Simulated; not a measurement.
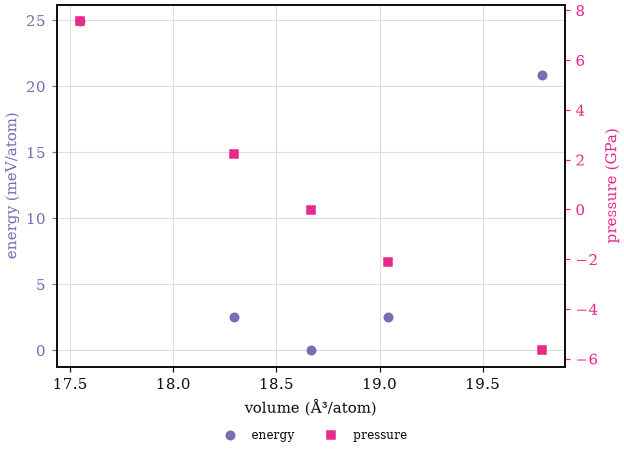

Plotted: energy and pressure against volume for LaN, space group P4/nmm (No. 129).

Starting cell:
```
CELL_PARAMETERS angstrom
4.45848 0.00000 0.00000
0.00000 4.45848 0.00000
0.00000 0.00000 3.75611
ATOMIC_POSITIONS crystal
La 0.00000 0.50000 0.73851
La 0.50000 0.00000 0.26149
N 0.00000 0.00000 0.00000
N 0.50000 0.50000 0.00000
```

Calculation: plane-wave DFT, no spin polarisation; energies at scaled volumes of the given cell, shape and fractions fixed, counted from the fit's minimum, third-order Birch-Murnaghan fit. Level: PBE.

- k mesh: 6×6×7
- occupations: Fermi–Dirac
- smearing width: 0.05 eV
- potentials: built-in PAW
- wave cutoff: 420 eV
- density cutoff: 1680 eV

The points at volume 17.92 Å³/atom and 19.41 Å³/atom are left out of the plot. What values does the calculation give there?

```json
{"volume (Å³/atom)": "17.92", "energy (meV/atom)": "10.62", "pressure (GPa)": "4.77"}
{"volume (Å³/atom)": "19.41", "energy (meV/atom)": "9.66", "pressure (GPa)": "-3.97"}
```

Keep in mind: the atomic fractions, and in a volume scan the shape, are frozen while scaling, which makes layered, chain and framework solids too stiff.

Cost: the PBE equation of state behind this (4 atoms in its input) took 20 s on 2 threads of Intel Xeon at 2.7 GHz. The host was shared with other jobs. The program was a development build.
